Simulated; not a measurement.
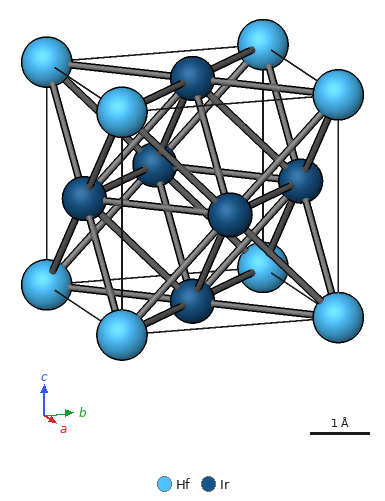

Phonons of solid HfIr$_{3}$, at the zone centre. Style: ball-and-stick. Shown: the cell of the calculation, slightly off an axis.

Method: DFT LDA, scalar-relativistic, plane waves, PAW. (plane-wave cutoff 420 eV; k-point mesh 12 × 12 × 12; occupations fermi dirac; smearing width 0.15 eV; no spin polarisation)

The frequencies depend somewhat on the k-mesh and the smearing.

### Give the spectrum at this point.

The calculation's cell holds 4 atoms, so there are 9 optical modes, in 3 levels. The optical modes span 2T₁u + T₂u. No level is unstable.

| level | symmetry | frequency (cm⁻¹) | activity |
| --- | --- | --- | --- |
| 1 | T₁u | 136 | infrared-active |
| 2 | T₂u | 144 | silent |
| 3 | T₁u | 182 | infrared-active |

The crystal is a metal, so free carriers screen the infrared response.

The modes drawn as arrows (one member of each degenerate set):

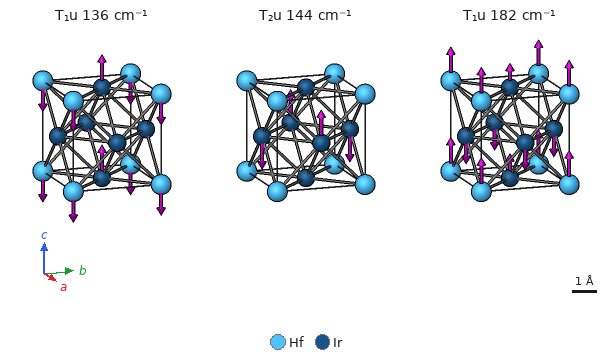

Run time: a run of the LDA phonon calculation behind this took 10 min on one thread of Arm Neoverse V2, with a peak memory of 2.1 GiB. Command: `dft run input.yaml --threads 1 --pin off --max-ram 3072MiB --backend cpu --events-out ev --progress --plain --runs-dir out`. The host was shared with other jobs. The program was a development build.
